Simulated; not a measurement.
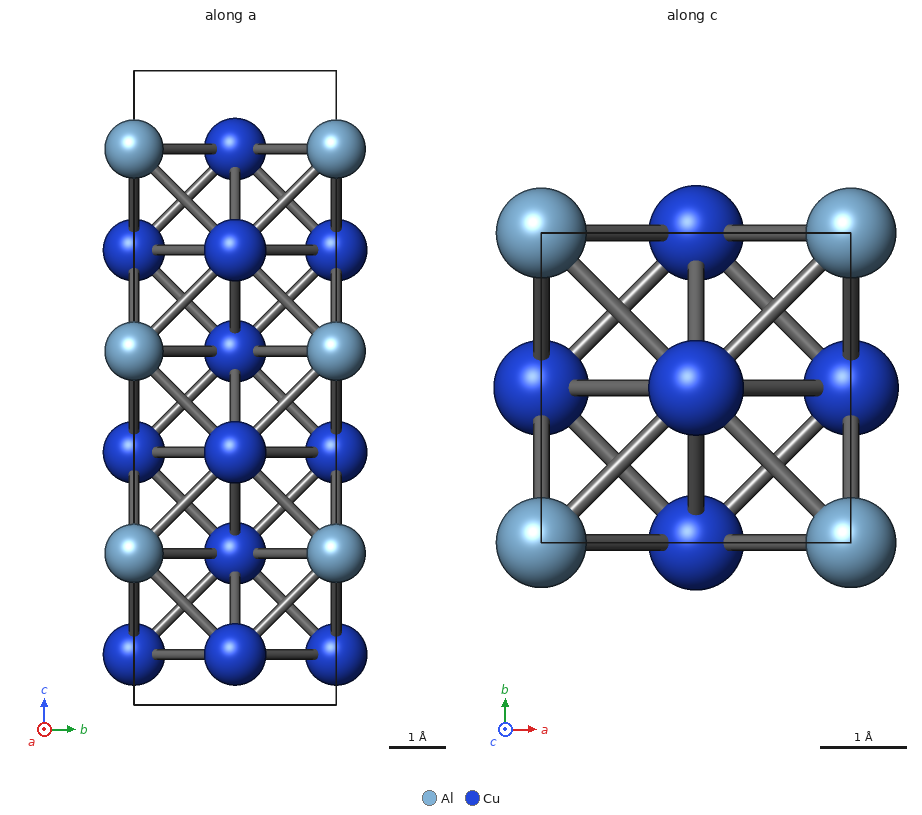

Ball-and-stick representation of a periodic structure, projected along the a axis and along the c axis. One conventional unit cell is framed, with atoms on its boundary repeated.

AlCu₃, space group P4mm (No. 99), a = 3.63 Å, b = 3.63 Å, c = 11.40 Å, α = 90.00°, β = 90.00°, γ = 90.00°.

Results below were computed with DFT PBEsol, scalar-relativistic, plane waves, PAW; the settings were plane-wave cutoff 420 eV, k-points about 0.13 Å⁻¹ apart, Gaussian smearing of 0.15 eV, no spin polarisation.

What is the band gap, if any?

No gap: in this calculation bands cross the Fermi level.

Under what pressure is the structure?

The computed pressure is -3.8 GPa (stretched: it would shrink). The stress isn't hydrostatic: its largest component is 5.0 GPa in size.

The structure comes from a structure listed in the Materials Project. The crystal was then opened or pressed together across a cut. A calculation with the program used it as input.

At this level of theory the run's own cell isn't at rest (forces up to 1.0 eV/Å), so its distances can differ from those at equilibrium, the more so the softer the solid.

The PBEsol single point behind this (12 atoms in its input) took 1.7 min of wall time on 2 threads of Arm Neoverse V1, with a peak memory of 1.2 GiB. The command was `dft run input.yaml --threads 2 --pin off --max-ram 5120MiB --backend cpu --events-out ev --progress --plain --runs-dir out`. The host was shared, so the time is rough. The program was a development build.
